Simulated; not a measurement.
AlSb

Input

```
crystal:
  lattice:
    - [0.0, 3.0832853594, 3.0832853594]
    - [3.0832853594, 0.0, 3.0832853594]
    - [3.0832853594, 3.0832853594, 0.0]
  atoms:
    - { symbol: Sb, position: [0.0, 0.0, 0.0] }
    - { symbol: Al, position: [0.25, 0.25, 0.25] }
hamiltonian:
  xc: pbesol
  pseudopotentials: { kind: paw }
kpoints:
  mp_grid: { grid: [8, 8, 8] }
scf:
  occupations: { method: fermi_dirac, width: 0.05 }
output:
  forces: true
  stress: true
  eigenvalues: true
  write_density: true
  write_potential: true
  elf: true
  volumetric_format: npy
```

Run with:

```sh
dft run input.yaml --threads 2 --pin off --max-ram 5120MiB --backend cpu --events-out ev --progress --plain --runs-dir out
```

Below, planes, directions and counts refer to the conventional cell (a = 6.17 Å, b = 6.17 Å, c = 6.17 Å, α = 90.00°, β = 90.00°, γ = 90.00°).

Space group F-43m.

Method: the program Kohn-Sham DFT of a periodic cell, PBEsol, built-in PAW.

In a PAW calculation such maps are meaningful between the atoms, not at the nuclei.

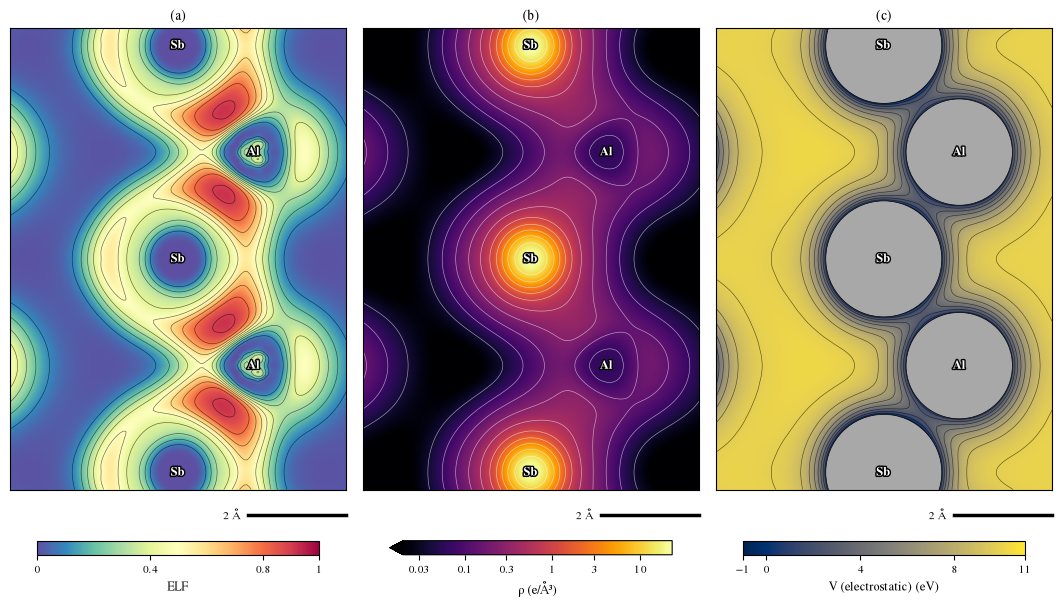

Figure 1. (a) ELF; (b) valence charge density (pseudo); (c) electrostatic potential (local pseudopotential plus Hartree) felt by an electron on the (101) plane of the conventional cell. Grey discs cover the atomic cores in the potential map.

Describe what can be read from this map.

Answer.
- The section cuts through Sb and Al sites.
- Al–Sb (2.67 Å): ρ is about 0.4 e/Å³ halfway; the ELF peaks at about 0.90 between the atoms (localised, covalent bonding).
- Between the atoms the lowest density in this plane is 0.01 e/Å³.
- Outside the cores the potential energy rises away from the atoms and is highest about 2.6 Å from the nearest atoms; its zero is arbitrary.

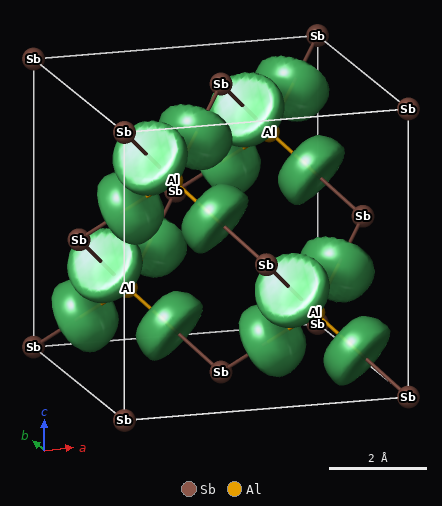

Figure 2. Isosurface of the electron localisation function at 0.7 (green), seen slightly off an axis. Core shells and regions of very low density are left out. Sticks mark near contacts.

What do the ELF domains correspond to?

Answer. At this value the surface marks out 16 regions between bonded Al–Sb atoms (shared pairs), counted in one cell of 8 atoms. Regions shared between cells count once.

Does the calculation make it a metal, or give it a gap?

Answer. It is gapped, with a Kohn–Sham gap of 1.2 eV on the k-point mesh (the band edges may lie off the mesh, which would make the gap smaller).

Cost: the PBEsol single point behind this (2 atoms in its input) needed 1.7 s (wall time) on 2 threads of Arm Neoverse V1, with a peak memory of 0.32 GiB. The host was shared with other jobs. The program was a development build.
